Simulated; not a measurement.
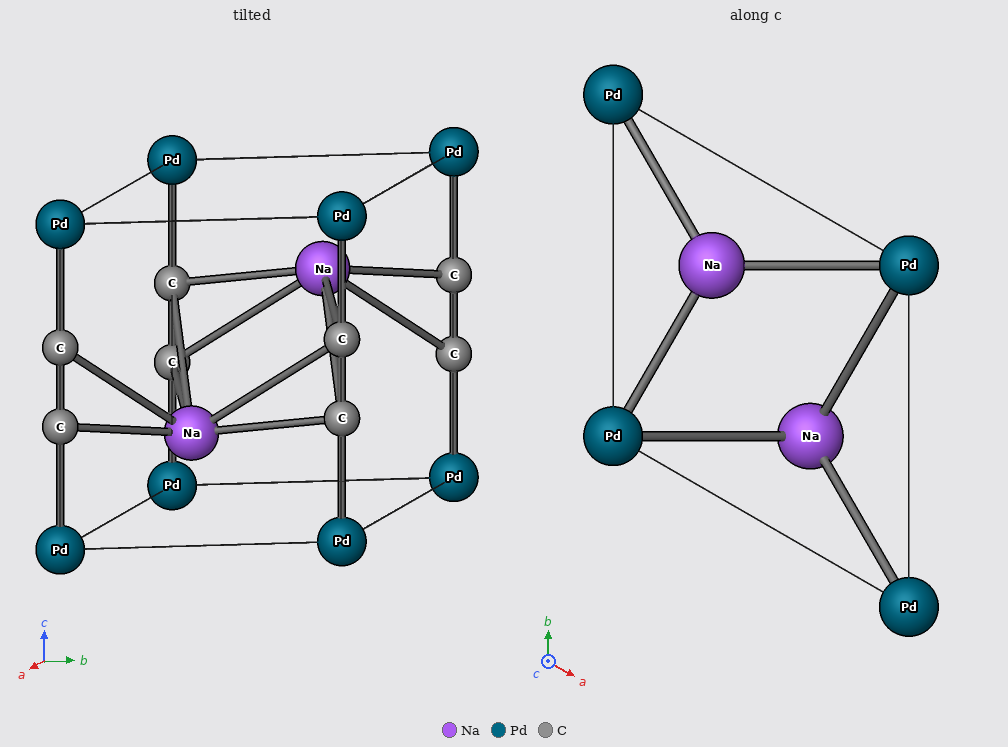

Drawn in the ball-and-stick manner and seen slightly off an axis and along the c axis. Thin lines show the conventional unit cell, with boundary atoms drawn in all their periodic places.

Na$_{2}$PdC$_{2}$, space group P-3m1 (No. 164), a = 4.342 Å, b = 4.342 Å, c = 5.140 Å, α = 90.00°, β = 90.00°, γ = 120.00°. The cell started as a structure listed in the Materials Project. The cell was then strained or its atoms displaced on purpose. It went into a calculation with the program.

This one geometry was computed with an electronic-structure code (DFT, plane waves, PAW) at three levels of theory: PBE, r2SCAN and HSE06. It was relaxed with r2SCAN and then strained.

### Which level gives the highest pressure at this volume, and what does that say about its equilibrium volume?

Highest: PBE (6.4 GPa), which points to the largest equilibrium volume. Lowest, with the smallest volume: r2SCAN (4.7 GPa) and HSE06 (5.1 GPa). Levels within 0.5 GPa of each other can't be told apart.

### How does the band gap change with the level of theory?

PBE: a gap of 0.74 eV, indirect; r2SCAN: a gap of 0.91 eV, indirect; HSE06: a gap of 1.38 eV, indirect.

### Collect the results in a table.

| level | cutoff (eV) | k-mesh of the run's cell | gap (eV) | pressure (GPa) |
| --- | --- | --- | --- | --- |
| PBE | 420 | 6×6×6 | 0.74 | 6.4 |
| r2SCAN | 500 | 6×6×6 | 0.91 | 4.7 |
| HSE06 | 420 | 6×6×4 | 1.38 | 5.1 |

Gaps are taken on the k-mesh, the band path or extra points of each run.

Wall time of the runs with 5 atoms in the input: PBE single point, 1.7 s; r2SCAN single point, 3.6 s; HSE06 single point, 58 s. They ran on 4 threads of Arm Neoverse V1. Launch command: `dft run input.yaml --threads 4 --pin off --max-ram 4608MiB --backend cpu --events-out ev --progress --plain --runs-dir out`. The times give a sense of scale, and aren't a controlled comparison. The hosts were shared with other jobs. The program was a development build.
